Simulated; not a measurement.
Take the following structure.

```yaml
crystal:
  lattice:
    - [10.21700, 0.00000, 0.00000]
    - [0.00000, 7.95790, 0.00000]
    - [0.00000, 0.00000, 4.95650]
  atoms:
    - { symbol: Si, position: [0.89817, 0.35660, 0.50000] }
    - { symbol: Si, position: [0.10183, 0.64340, 0.50000] }
    - { symbol: Si, position: [0.10183, 0.85660, 0.00000] }
    - { symbol: Si, position: [0.89817, 0.14340, 0.00000] }
    - { symbol: O, position: [0.92067, 0.19059, 0.31523] }
    - { symbol: O, position: [0.07933, 0.80941, 0.31523] }
    - { symbol: O, position: [0.07933, 0.69059, 0.81523] }
    - { symbol: O, position: [0.92067, 0.30941, 0.81523] }
    - { symbol: O, position: [0.75000, 0.42453, 0.45843] }
    - { symbol: O, position: [0.25000, 0.57547, 0.45843] }
    - { symbol: O, position: [0.00000, 0.50000, 0.40569] }
    - { symbol: O, position: [0.00000, 0.00000, 0.90569] }
    - { symbol: Si, position: [0.39817, 0.85660, 0.00000] }
    - { symbol: Si, position: [0.60183, 0.14340, 0.00000] }
    - { symbol: Si, position: [0.60183, 0.35660, 0.50000] }
    - { symbol: Si, position: [0.39817, 0.64340, 0.50000] }
    - { symbol: O, position: [0.42067, 0.69059, 0.81523] }
    - { symbol: O, position: [0.57933, 0.30941, 0.81523] }
    - { symbol: O, position: [0.57933, 0.19059, 0.31523] }
    - { symbol: O, position: [0.42067, 0.80941, 0.31523] }
    - { symbol: O, position: [0.25000, 0.92453, 0.95843] }
    - { symbol: O, position: [0.75000, 0.07547, 0.95843] }
    - { symbol: O, position: [0.50000, 0.00000, 0.90569] }
    - { symbol: O, position: [0.50000, 0.50000, 0.40569] }
```

Give a crystallographic description of this input.

The structure is one of SiO2. The lattice is body-centred orthorhombic and the space group Ima2 (No. 46). Content of the cell: 8 Si, 16 O (Z = 8). The polyhedra are SiO4 tetrahedra; they share corners. Each Si has four O in a tetrahedral arrangement at 1.61 to 1.62 Å. Around each O lie two Si in a bent arrangement at 1.61 to 1.62 Å. The bonds build a three-dimensional framework.

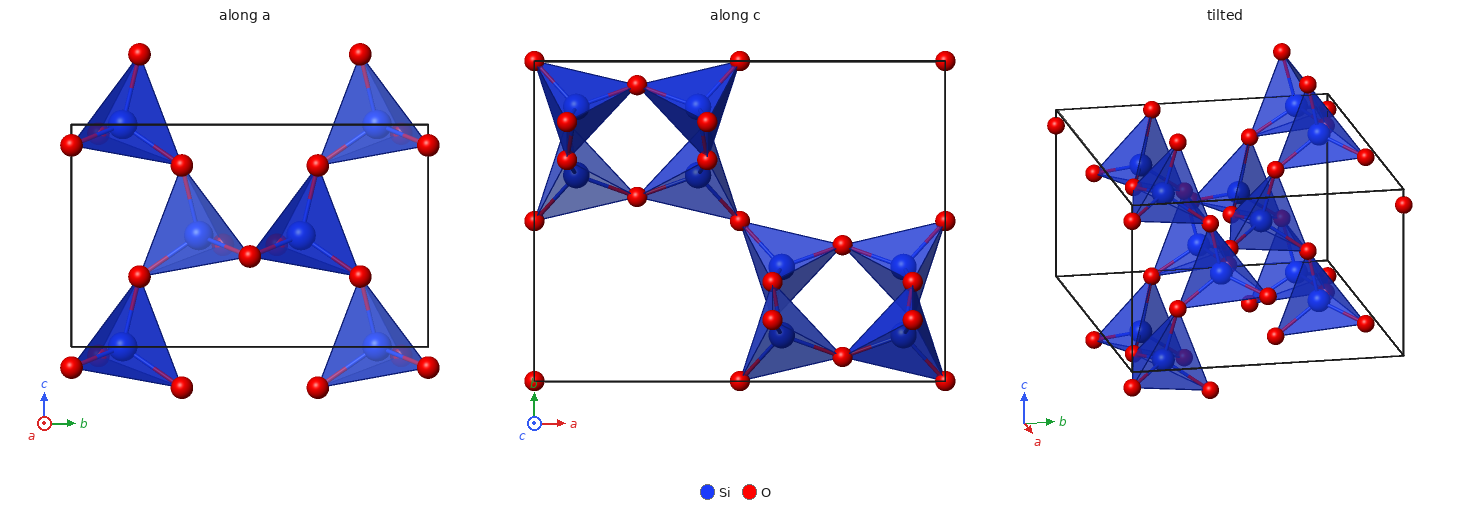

The crystal in a polyhedral representation, seen along the a axis, along the c axis and slightly off an axis. The lines enclose the conventional unit cell; boundary atoms appear with their images. Some atoms of the next cells are drawn as well.

The model was built from a structure as deposited in the Crystallography Open Database. Earlier steps of the study may have refined or changed the cell and positions. It was the input of a calculation with the program.

Timing: the run behind this (12 atoms in its input) needed 96 s of wall time on one thread of Arm Neoverse N1, with a peak memory of 0.56 GiB. The command was `dft run input.yaml --threads 1 --pin off --max-ram 3072MiB --backend cpu --events-out ev --progress --plain --runs-dir out`. The host was shared, so the time is rough. The program was a development build.
